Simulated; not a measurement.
**Geometry relaxation, with input and output: Cu (part 1 of 2)**

- system: Cu (P6₃/mmc, 4 atoms in the cell)
- method: DFT, PBEsol, plane waves, PAW, no spin polarisation

The structure derives from a Materials Project entry. Some settings of this run were made unusual or wrong on purpose. Figures and captions count atoms from 1; the log counts them from 0 in places.

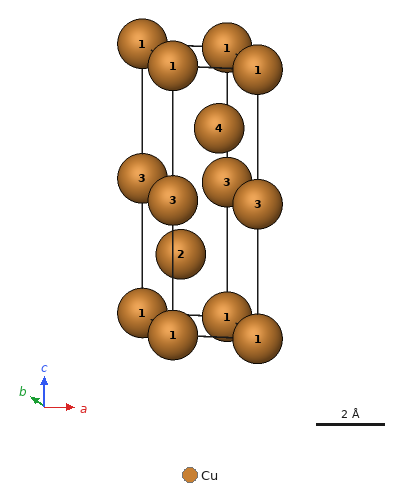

Figure 1. The input geometry (spheres-only view of the cell of the calculation, seen slightly off an axis; atoms are numbered from 1 in the order of the input). An atom can appear more than once, as a periodic image.

Input file:
```yaml
crystal:
  lattice:
    - [2.5307640267, 0.0, 0.0]
    - [-1.2653820134, 2.1917059381, 0.0]
    - [0.0, 0.0, 8.26181508]
  atoms:
    - { symbol: Cu, position: [0.0, 0.0, 0.0] }
    - { symbol: Cu, position: [0.33333333, 0.66666667, 0.25] }
    - { symbol: Cu, position: [0.0, 0.0, 0.5] }
    - { symbol: Cu, position: [0.66666667, 0.33333333, 0.75] }
basis:
  ecutwfc: 420
kpoints:
  mp_grid: { grid: [18, 18, 6] }
hamiltonian:
  xc: pbesol
scf:
  occupations: { method: gaussian, width: 0.1 }
  convergence: { dr2_threshold: 1.0e-16 }
  max_iter: 80
output:
  forces: true
  eigenvalues: true
  stress: true
relax:
  adjacent_minimum: "off"
  f_tol: 0.005
  max_steps: 80
  cell: { stress_tol: 0.05 }
```

Launch command:
```bash
dft run input.yaml --threads 2 --pin off --max-ram 5120MiB --backend cpu --events-out ev --progress --plain --runs-dir out
```

Log:
```
The last accepted step is kept in [file] (removed where the run ends without a failure and the disk answers)
Engine: dft, aarch64-unknown-linux-gnu
Pseudopotentials: kind: paw
Pseudopotential: Cu, paw, valence charge 19, recommended cutoff 420 eV (normal), Cu.paw
Functional definition: PBEsol
  exchange = pbesol_x
  correlation = pbesol_c
Crystal: 4 atoms, lattice volume = 45.826 Å³
Basis set: ecut = 420 eV, 909 PW (Γ), exchange–correlation on 36×36×120 points (8 copies of the dense FFT grid, shifted against one another)
Bands: 46, of which v1, the nominal top of the filled ones, is band 38 counted from 1 (37 counted from 0)
Symmetry: 24 space group operations
Space group: P63/mmc (ITA 194), of the structure as read, at distance tolerance 3.6e-5 Å
k-points: 148 of 1944
Non-local potential: Cu, projectors of the file, l = 0: 3, l = 1: 2, l = 2: 3, l = 3: 1
PAW form: soft (Blöchl's): semilocal exchange-correlation on the pseudo side does not see the compensation charge
PAW frozen core: Cu, regenerated for the run's functional, and the local potential with it (the file was generated under x = pbe(κ = 0.804, μ = 0.2195149727645171), c = pbe(β = 0.06672455060314922))
PAW one-centre angular grid: Cu, 590 points (default); XC on 64 Gauss nodes
Initial density: superposition of atomic densities (neutral atoms: chi_scale 0, normalization atom), corrected by the library's trained network
Initial wavefunctions: pseudopotential atomic-orbital guess
Functional: x = pbesol(κ = 0.804, μ = 0.12345679012345678), c = pbesol(β = 0.046)
SCF iter   1: F=—  HF=-26355.095672 eV  |F-HF|=—  |Δ(HF+E_count)|=         —  Δρ=2.12e-2  dr2=1.07e-1  ethr=1.77e-3  ⟨swp⟩=5.1  Hψ=21247  notcnv=0  defer=179
preconditioner: auto → Kerker (q_TF=auto, 2.968 Å⁻¹)  [metal: Δε(μ)=0.004 eV  Ē_g=10.964 eV  σ=0.100 eV  W_gap=0.02  n_scr=24 (ndim 8)  ℏωp=36.4 eV  f_vac=0.000  D(μ)=1.49/eV (n_scr^D=6)]
SCF iter   2: F=—  HF=-26355.072597 eV  |F-HF|=—  |Δ(HF+E_count)|=   2.31e-2  Δρ=2.33e-3  dr2=1.68e-3  ethr=1.41e-4  ⟨swp⟩=2.0  Hψ=11590  notcnv=0  defer=384
SCF iter   3: F=—  HF=-26355.071601 eV  |F-HF|=—  |Δ(HF+E_count)|=   9.96e-4  Δρ=2.39e-3  dr2=1.75e-3  ethr=2.21e-6  ⟨swp⟩=2.5  Hψ=11612  notcnv=0  defer=384
SCF iter   4: F=—  HF=-26355.070971 eV  |F-HF|=—  |Δ(HF+E_count)|=   6.30e-4  Δρ=2.63e-4  dr2=1.89e-5  ethr=2.21e-6  ⟨swp⟩=2.3  Hψ=8967  notcnv=0  defer=384
SCF iter   5: F=—  HF=-26355.071049 eV  |F-HF|=—  |Δ(HF+E_count)|=   7.75e-5  Δρ=7.70e-5  dr2=3.66e-6  ethr=2.49e-8  ⟨swp⟩=2.0  Hψ=12061  notcnv=0  defer=384
SCF iter   6: F=—  HF=-26355.071052 eV  |F-HF|=—  |Δ(HF+E_count)|=   3.50e-6  Δρ=1.83e-5  dr2=4.66e-7  ethr=4.82e-9  ⟨swp⟩=2.4  Hψ=8998  notcnv=0  defer=384
SCF iter   7: F=—  HF=-26355.071052 eV  |F-HF|=—  |Δ(HF+E_count)|=   1.23e-7  Δρ=1.22e-5  dr2=3.49e-8  ethr=6.13e-10  ⟨swp⟩=2.0  Hψ=9108  notcnv=0  defer=384
SCF iter   8: F=—  HF=-26355.071052 eV  |F-HF|=—  |Δ(HF+E_count)|=   1.18e-8  Δρ=4.53e-6  dr2=8.42e-9  ethr=4.59e-11  ⟨swp⟩=2.4  Hψ=10986  notcnv=0  defer=384
SCF iter   9: F=—  HF=-26355.071052 eV  |F-HF|=—  |Δ(HF+E_count)|=  6.84e-10  Δρ=1.34e-6  dr2=8.18e-10  ethr=1.11e-11  ⟨swp⟩=1.1  Hψ=6459  notcnv=0  defer=384
SCF iter  10: F=—  HF=-26355.071052 eV  |F-HF|=—  |Δ(HF+E_count)|=  9.46e-11  Δρ=1.40e-7  dr2=7.62e-12  ethr=1.08e-12  ⟨swp⟩=1.8  Hψ=7170  notcnv=0  defer=384
SCF iter  11: F=—  HF=-26355.071052 eV  |F-HF|=—  |Δ(HF+E_count)|=  3.64e-12  Δρ=3.29e-8  dr2=3.57e-13  ethr=1.00e-14 (applied; sched 1.00e-12)  ⟨swp⟩=2.0  Hψ=9716  notcnv=0  defer=388
SCF iter  12: F=—  HF=-26355.071052 eV  |F-HF|=—  |Δ(HF+E_count)|=  3.64e-12  Δρ=8.78e-9  dr2=2.93e-14  ethr=4.70e-16 (applied; sched 1.00e-12)  ⟨swp⟩=2.0  Hψ=11090  notcnv=0  defer=388
SCF iter  13: F=—  HF=-26355.071052 eV  |F-HF|=—  |Δ(HF+E_count)|=  3.64e-12  Δρ=3.89e-9  dr2=5.33e-15  ethr=3.85e-17 (applied; sched 1.00e-12)  ⟨swp⟩=2.0  Hψ=11753  notcnv=0  defer=388
SCF iter  14: F=—  HF=-26355.071052 eV  |F-HF|=—  |Δ(HF+E_count)|=    0.00e0  Δρ=2.85e-9  dr2=1.75e-15  ethr=7.01e-18 (applied; sched 1.00e-12)  ⟨swp⟩=2.0  Hψ=9556  notcnv=0  defer=388
SCF iter  15: F=—  HF=-26355.071052 eV  |F-HF|=—  |Δ(HF+E_count)|=    0.00e0  Δρ=9.47e-10  dr2=3.69e-16  ethr=2.30e-18 (applied; sched 1.00e-12)  ⟨swp⟩=2.0  Hψ=11218  notcnv=0  defer=388
SCF iter  16: F=-26355.071052 eV  HF=-26355.071052 eV  |F-HF|=3.64e-12  |Δ(HF+E_count)|=    0.00e0  Δρ=2.56e-10  dr2=3.44e-17  ethr=1.00e-12  ⟨swp⟩=5.9  Hψ=18195  notcnv=0
SCF 1 converged in 16 iterations: F = -26355.071052 eV  dr2 = 3.44e-17
  greatest PAW one-centre occupation: 1.000 electrons in one spin orbital (limit 2), on the Cu atom at site 2 (counted from 0), in its partial waves of l = 0
relax step   1: F+E_penalty+E_count = -26355.07105213 eV  Δ(F+E_penalty+E_count) = +0.000e0 eV  max|allowed force component| = 9.252e-18 eV/Å  Δτ_max = 0.0000 Å  P = -1.934 GPa  Ω = 45.826 Å³  (16 SCF iters, accepted)
Crystal: 4 atoms, lattice volume = 45.550 Å³
Initial density: handed on by an earlier stage of this run
Initial wavefunctions: those handed on with the density
iter 1 solved again at ethr=2.39e-6 eV; its pass at ethr=3.10e-3 eV (dr2=1.82e-3 eV) is discarded
SCF iter   1: F=—  HF=-26355.074139 eV  |F-HF|=—  |Δ(HF+E_count)|=         —  Δρ=2.43e-3  dr2=1.71e-3  ethr=2.39e-6  ⟨swp⟩=2.3  Hψ=26004  notcnv=0
preconditioner: auto → Kerker (q_TF=auto, 2.971 Å⁻¹)  [metal: Δε(μ)=0.022 eV  Ē_g=11.099 eV  σ=0.100 eV  W_gap=0.12  n_scr=12 (ndim 8)  ℏωp=36.5 eV  f_vac=0.000  D(μ)=1.46/eV (n_scr^D=6)]
SCF iter   2: F=—  HF=-26355.073824 eV  |F-HF|=—  |Δ(HF+E_count)|=   3.15e-4  Δρ=5.62e-4  dr2=1.25e-4  ethr=2.25e-6  ⟨swp⟩=2.5  Hψ=9736  notcnv=0
SCF iter   3: F=—  HF=-26355.073771 eV  |F-HF|=—  |Δ(HF+E_count)|=   5.32e-5  Δρ=3.54e-4  dr2=4.92e-5  ethr=1.64e-7  ⟨swp⟩=2.3  Hψ=9968  notcnv=0
SCF iter   4: F=—  HF=-26355.073772 eV  |F-HF|=—  |Δ(HF+E_count)|=   8.17e-7  Δρ=8.62e-5  dr2=1.22e-6  ethr=6.47e-8  ⟨swp⟩=2.0  Hψ=8970  notcnv=0
SCF iter   5: F=—  HF=-26355.073773 eV  |F-HF|=—  |Δ(HF+E_count)|=   1.12e-6  Δρ=1.60e-5  dr2=1.02e-7  ethr=1.60e-9  ⟨swp⟩=2.0  Hψ=12446  notcnv=0
SCF iter   6: F=—  HF=-26355.073773 eV  |F-HF|=—  |Δ(HF+E_count)|=   1.79e-9  Δρ=6.13e-6  dr2=1.08e-8  ethr=1.34e-10  ⟨swp⟩=2.4  Hψ=9650  notcnv=0
SCF iter   7: F=—  HF=-26355.073773 eV  |F-HF|=—  |Δ(HF+E_count)|=   1.77e-9  Δρ=3.69e-6  dr2=3.85e-9  ethr=1.42e-11  ⟨swp⟩=2.0  Hψ=10893  notcnv=0
SCF iter   8: F=—  HF=-26355.073773 eV  |F-HF|=—  |Δ(HF+E_count)|=  8.73e-10  Δρ=7.47e-7  dr2=1.78e-10  ethr=5.06e-12  ⟨swp⟩=2.4  Hψ=10079  notcnv=0
SCF iter   9: F=—  HF=-26355.073773 eV  |F-HF|=—  |Δ(HF+E_count)|=  2.91e-11  Δρ=8.40e-8  dr2=2.41e-12  ethr=2.34e-13 (applied; sched 1.00e-12)  ⟨swp⟩=2.3  Hψ=9990  notcnv=0
SCF iter  10: F=—  HF=-26355.073773 eV  |F-HF|=—  |Δ(HF+E_count)|=  1.09e-11  Δρ=1.15e-8  dr2=4.24e-14  ethr=3.17e-15 (applied; sched 1.00e-12)  ⟨swp⟩=1.9  Hψ=9586  notcnv=0
SCF iter  11: F=—  HF=-26355.073773 eV  |F-HF|=—  |Δ(HF+E_count)|=  3.64e-12  Δρ=3.42e-9  dr2=3.96e-15  ethr=5.58e-17 (applied; sched 1.00e-12)  ⟨swp⟩=2.1  Hψ=10150  notcnv=0
SCF iter  12: F=—  HF=-26355.073773 eV  |F-HF|=—  |Δ(HF+E_count)|=  1.09e-11  Δρ=6.51e-10  dr2=2.20e-16  ethr=5.22e-18 (applied; sched 1.00e-12)  ⟨swp⟩=2.3  Hψ=10094  notcnv=0
SCF iter  13: F=-26355.073773 eV  HF=-26355.073773 eV  |F-HF|=3.64e-12  |Δ(HF+E_count)|=  1.09e-11  Δρ=1.13e-10  dr2=7.11e-18  ethr=1.00e-12  ⟨swp⟩=2.0  Hψ=12990  notcnv=0
SCF 2 converged in 13 iterations: F = -26355.073773 eV  dr2 = 7.11e-18
  greatest PAW one-centre occupation: 1.000 electrons in one spin orbital (limit 2), on the Cu atom at site 0 (counted from 0), in its partial waves of l = 0
relax step   2: F+E_penalty+E_count = -26355.07377281 eV  Δ(F+E_penalty+E_count) = -2.721e-3 eV  max|allowed force component| = 4.626e-18 eV/Å  Δτ_max = 0.0000 Å  P = -0.974 GPa  Ω = 45.550 Å³  energy of the carried Pulay correction = +2.030e-4 eV  (13 SCF iters, accepted)
Crystal: 4 atoms, lattice volume = 45.273 Å³
iter 1 solved again at ethr=2.42e-6 eV; its pass at ethr=3.10e-3 eV (dr2=1.84e-3 eV) is discarded
SCF iter   1: F=—  HF=-26355.075184 eV  |F-HF|=—  |Δ(HF+E_count)|=         —  Δρ=2.45e-3  dr2=1.73e-3  ethr=2.42e-6  ⟨swp⟩=2.2  Hψ=26071  notcnv=0
preconditioner: auto → Kerker (q_TF=auto, 2.974 Å⁻¹)  [metal: Δε(μ)=0.017 eV  Ē_g=11.153 eV  σ=0.100 eV  W_gap=0.09  n_scr=12 (ndim 8)  ℏωp=36.6 eV  f_vac=0.000  D(μ)=1.46/eV (n_scr^D=6)]
SCF iter   2: F=—  HF=-26355.074863 eV  |F-HF|=—  |Δ(HF+E_count)|=   3.21e-4  Δρ=5.68e-4  dr2=1.26e-4  ethr=2.28e-6  ⟨swp⟩=2.5  Hψ=9707  notcnv=0
SCF iter   3: F=—  HF=-26355.074809 eV  |F-HF|=—  |Δ(HF+E_count)|=   5.42e-5  Δρ=3.58e-4  dr2=4.99e-5  ethr=1.66e-7  ⟨swp⟩=2.3  Hψ=9949  notcnv=0
SCF iter   4: F=—  HF=-26355.074814 eV  |F-HF|=—  |Δ(HF+E_count)|=   4.54e-6  Δρ=8.75e-5  dr2=1.24e-6  ethr=6.56e-8  ⟨swp⟩=2.0  Hψ=8988  notcnv=0
SCF iter   5: F=—  HF=-26355.074812 eV  |F-HF|=—  |Δ(HF+E_count)|=   1.90e-6  Δρ=1.61e-5  dr2=1.02e-7  ethr=1.63e-9  ⟨swp⟩=2.0  Hψ=12448  notcnv=0
SCF iter   6: F=—  HF=-26355.074812 eV  |F-HF|=—  |Δ(HF+E_count)|=   1.83e-9  Δρ=6.31e-6  dr2=1.14e-8  ethr=1.34e-10  ⟨swp⟩=2.4  Hψ=9643  notcnv=0
SCF iter   7: F=—  HF=-26355.074812 eV  |F-HF|=—  |Δ(HF+E_count)|=   1.90e-9  Δρ=3.70e-6  dr2=3.88e-9  ethr=1.49e-11  ⟨swp⟩=2.0  Hψ=10678  notcnv=0
SCF iter   8: F=—  HF=-26355.074812 eV  |F-HF|=—  |Δ(HF+E_count)|=  8.80e-10  Δρ=7.75e-7  dr2=1.91e-10  ethr=5.11e-12  ⟨swp⟩=2.4  Hψ=10179  notcnv=0
SCF iter   9: F=—  HF=-26355.074812 eV  |F-HF|=—  |Δ(HF+E_count)|=  3.64e-11  Δρ=9.45e-8  dr2=3.03e-12  ethr=2.52e-13 (applied; sched 1.00e-12)  ⟨swp⟩=2.2  Hψ=9935  notcnv=0
SCF iter  10: F=—  HF=-26355.074812 eV  |F-HF|=—  |Δ(HF+E_count)|=  7.28e-12  Δρ=1.36e-8  dr2=5.86e-14  ethr=3.99e-15 (applied; sched 1.00e-12)  ⟨swp⟩=2.0  Hψ=10144  notcnv=0
SCF iter  11: F=—  HF=-26355.074812 eV  |F-HF|=—  |Δ(HF+E_count)|=    0.00e0  Δρ=4.72e-9  dr2=7.36e-15  ethr=7.72e-17 (applied; sched 1.00e-12)  ⟨swp⟩=1.1  Hψ=6987  notcnv=0
SCF iter  12: F=—  HF=-26355.074812 eV  |F-HF|=—  |Δ(HF+E_count)|=    0.00e0  Δρ=8.90e-10  dr2=4.48e-16  ethr=9.68e-18 (applied; sched 1.00e-12)  ⟨swp⟩=2.3  Hψ=10128  notcnv=0
SCF iter  13: F=-26355.074812 eV  HF=-26355.074812 eV  |F-HF|=3.64e-12  |Δ(HF+E_count)|=  3.64e-12  Δρ=1.34e-10  dr2=1.53e-17  ethr=1.00e-12  ⟨swp⟩=2.1  Hψ=13054  notcnv=0
SCF 3 converged in 13 iterations: F = -26355.074812 eV  dr2 = 1.53e-17
relax step   3: F+E_penalty+E_count = -26355.07481160 eV  Δ(F+E_penalty+E_count) = -1.039e-3 eV  max|allowed force component| = 6.939e-18 eV/Å  Δτ_max = 0.0000 Å  P = +0.026 GPa  Ω = 45.273 Å³  energy of the carried Pulay correction = +4.080e-4 eV  (13 SCF iters, accepted)
Initial wavefunctions: pseudopotential atomic-orbital guess (no wavefunctions were taken with the density)
iter 1 solved again at ethr=1.14e-9 eV; its pass at ethr=3.10e-3 eV (dr2=8.65e-7 eV) is discarded
SCF iter   1: F=—  HF=-26355.074369 eV  |F-HF|=—  |Δ(HF+E_count)|=         —  Δρ=3.22e-5  dr2=5.76e-8  ethr=1.14e-9  ⟨swp⟩=4.2  Hψ=44814  notcnv=0
preconditioner: auto → Kerker (q_TF=auto, 2.974 Å⁻¹)  [metal: Δε(μ)=0.023 eV  Ē_g=11.165 eV  σ=0.100 eV  W_gap=0.13  n_scr=12 (ndim 8)  ℏωp=36.6 eV  f_vac=0.000  D(μ)=1.46/eV (n_scr^D=6)]
SCF iter   2: F=—  HF=-26355.074375 eV  |F-HF|=—  |Δ(HF+E_count)|=   5.72e-6  Δρ=2.43e-5  dr2=1.35e-7  ethr=7.58e-11  ⟨swp⟩=2.0  Hψ=12450  notcnv=0
SCF iter   3: F=—  HF=-26355.074375 eV  |F-HF|=—  |Δ(HF+E_count)|=   4.93e-9  Δρ=9.65e-6  dr2=2.14e-8  ethr=7.58e-11  ⟨swp⟩=1.0  Hψ=6815  notcnv=0
SCF iter   4: F=—  HF=-26355.074375 eV  |F-HF|=—  |Δ(HF+E_count)|=   7.80e-9  Δρ=6.59e-7  dr2=1.07e-10  ethr=2.82e-11  ⟨swp⟩=2.0  Hψ=9999  notcnv=0
SCF iter   5: F=—  HF=-26355.074375 eV  |F-HF|=—  |Δ(HF+E_count)|=  7.89e-10  Δρ=2.76e-7  dr2=1.35e-11  ethr=1.40e-13 (applied; sched 1.00e-12)  ⟨swp⟩=2.0  Hψ=12452  notcnv=0
SCF iter   6: F=—  HF=-26355.074375 eV  |F-HF|=—  |Δ(HF+E_count)|=  7.28e-12  Δρ=1.42e-7  dr2=5.53e-12  ethr=1.77e-14 (applied; sched 1.00e-12)  ⟨swp⟩=2.0  Hψ=10950  notcnv=0
SCF iter   7: F=—  HF=-26355.074375 eV  |F-HF|=—  |Δ(HF+E_count)|=  3.64e-12  Δρ=1.76e-8  dr2=5.84e-14  ethr=7.28e-15 (applied; sched 1.00e-12)  ⟨swp⟩=2.0  Hψ=9618  notcnv=0
SCF iter   8: F=—  HF=-26355.074375 eV  |F-HF|=—  |Δ(HF+E_count)|=  7.28e-12  Δρ=3.11e-9  dr2=4.01e-15  ethr=7.68e-17 (applied; sched 1.00e-12)  ⟨swp⟩=1.8  Hψ=7476  notcnv=0
SCF iter   9: F=—  HF=-26355.074375 eV  |F-HF|=—  |Δ(HF+E_count)|=  3.64e-12  Δρ=8.27e-10  dr2=1.60e-16  ethr=5.28e-18 (applied; sched 1.00e-12)  ⟨swp⟩=1.1  Hψ=6851  notcnv=0
SCF iter  10: F=-26355.074375 eV  HF=-26355.074375 eV  |F-HF|=0.00e0  |Δ(HF+E_count)|=  7.28e-12  Δρ=1.02e-10  dr2=3.24e-18  ethr=1.00e-12  ⟨swp⟩=2.0  Hψ=12643  notcnv=0
SCF 4 converged in 10 iterations: F = -26355.074375 eV  dr2 = 3.24e-18
relax step   4: F+E_penalty+E_count = -26355.07437519 eV  Δ(F+E_penalty+E_count) = +4.364e-4 eV  max|allowed force component| = 1.388e-17 eV/Å  Δτ_max = 0.0000 Å  P = +0.038 GPa  Ω = 45.273 Å³  stress off target by 5.60e-2 GPa  SCF on the basis re-selected at this cell (its energy is not comparable with the rows above)  (10 SCF iters)
basis re-selected at this cell: Δ(F+E_penalty+E_count) = +4.364e-4 eV, ΔP = +0.012 GPa vs the last step (what re-selecting the basis moved, of the pressure what is left beyond the Pulay correction that the steps carried, after the strain that the cell walked since its last selection, with what the two solves' SCF thresholds leave and, on support functions, any second-order correction that the steps lacked; it is no measure of the basis error at this ecutwfc). This SCF's stress stands 5.60e-2 GPa from its target on what of the cell is left free (relax.cell.stress_tol is 5.00e-2 GPa) and its largest allowed force component is 1.39e-17 eV/Å (relax.f_tol is 5.00e-3 eV/Å): not within both, so this SCF does not close the relaxation
Crystal: 4 atoms, lattice volume = 45.283 Å³
iter 1 solved again at ethr=3.27e-9 eV; its pass at ethr=3.10e-3 eV (dr2=2.48e-6 eV) is discarded
```
